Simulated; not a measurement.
Take the following structure.

```cif
data_structure
_symmetry_space_group_name_H-M 'P 1'
_symmetry_Int_Tables_number 1
_cell_length_a 3.6270
_cell_length_b 3.6270
_cell_length_c 7.4550
_cell_angle_alpha 90.000
_cell_angle_beta 90.000
_cell_angle_gamma 90.000
_cell_volume 98.07
loop_
_atom_site_label
_atom_site_type_symbol
_atom_site_fract_x
_atom_site_fract_y
_atom_site_fract_z
_atom_site_occupancy
Ta1 Ta 0.00000 0.00000 0.00000 1
Ni1 Ni 0.00000 0.50000 0.25000 1
Ni2 Ni 0.50000 0.00000 0.25000 1
Ni3 Ni 0.50000 0.50000 0.00000 1
Ta2 Ta 0.50000 0.50000 0.50000 1
Ni4 Ni 0.50000 0.00000 0.75000 1
Ni5 Ni 0.00000 0.50000 0.75000 1
Ni6 Ni 0.00000 0.00000 0.50000 1
```

Question: Work out the structure from the coordinates.

Answer: The solid is TaNi$_{3}$. Space group: I4/mmm (No. 139). Lattice: body-centred tetragonal. Atoms per cell: 8 (2 Ta, 6 Ni). Around each Ta lie twelve Ni in a cuboctahedral arrangement at 2.56 to 2.60 Å. Ni is linked to eight Ni and four Ta in a cuboctahedral arrangement (2.56 to 2.60 Å to Ni, 2.56 to 2.60 Å to Ta). Not all metal-metal contacts are counted. The bonds build a three-dimensional framework.

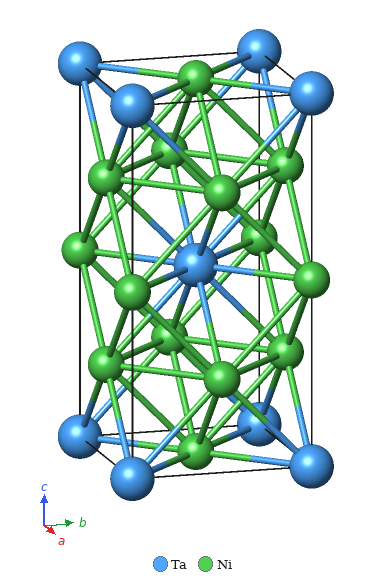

An orthographic ball-and-stick view of the structure, slightly off an axis. The frame is the conventional unit cell; atoms at its boundary are shown with their periodic copies.

Provenance: a structure as deposited in the Crystallography Open Database. Earlier steps of the study may have refined or changed the cell and positions. It was run through an electronic-structure code as a DFT input.

Run time: the run behind this (4 atoms in its input) needed 8.7 min on one thread of Arm Neoverse V2, with a peak memory of 3.2 GiB. Command: `dft run input.yaml --threads 1 --pin off --max-ram 6144MiB --backend cpu --events-out ev --progress --plain --runs-dir out`. The host was shared with other jobs. The program was a development build.
